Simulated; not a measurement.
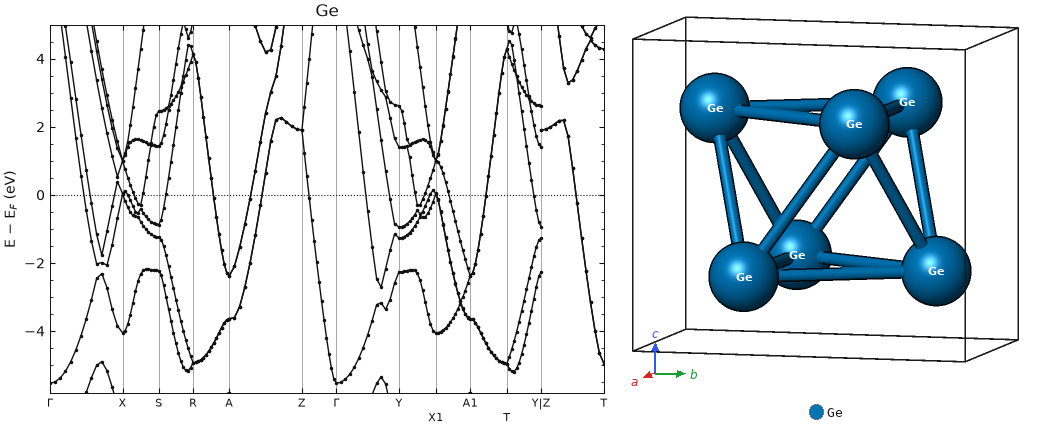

Band structure, beside the structure. Energies are counted from the Fermi level.

System: Ge, space group Cmcm, close to P6_3/mmc, 2 atoms in the primitive cell.

```
Ge
1.0
     1.48805   -2.59469    0.00000
     1.48805    2.59469    0.00000
     0.00000    0.00000    4.72760
Ge
2
Direct
  0.33345 0.66655 0.25000
  0.66655 0.33345 0.75000
```

revPBE, built-in PAW, no spin polarisation, no spin-orbit coupling, 10×10×6 k mesh, 420 eV cutoff, Fermi-Dirac smearing of 0.05 eV.

Q: Is there a gap at the Fermi level?

A: A metal: bands cross the Fermi level along this path.

The PAW data sets were made with another functional. The k mesh is thin for a metal, so its Fermi level is uncertain. The cell is at 6 GPa in this functional. This isn't the form of Ge at room conditions, which is diamond. Bands are joined in order of energy, so crossings between the computed points show as kinks or gaps. In reduced coordinates of the cell that was run, X is (0.332, 0.332, 0), S is (0, 0.5, 0), R is (0, 0.5, 0.5), A is (0.332, 0.332, 0.5), Z is (0, 0, 0.5), Y is (−0.5, 0.5, 0), X1 is (−0.332, 0.668, 0), A1 is (−0.332, 0.668, 0.5) and T is (−0.5, 0.5, 0.5).

The revPBE band structure behind this (2 atoms in its input) needed 4.4 s of wall time on 2 threads of Arm Neoverse V1, with a peak memory of 0.34 GiB. Launch command: `dft run input.yaml --threads 2 --pin off --max-ram 5632MiB --backend cpu --events-out ev --progress --plain --runs-dir out`. The host was shared, and the program was a development build.
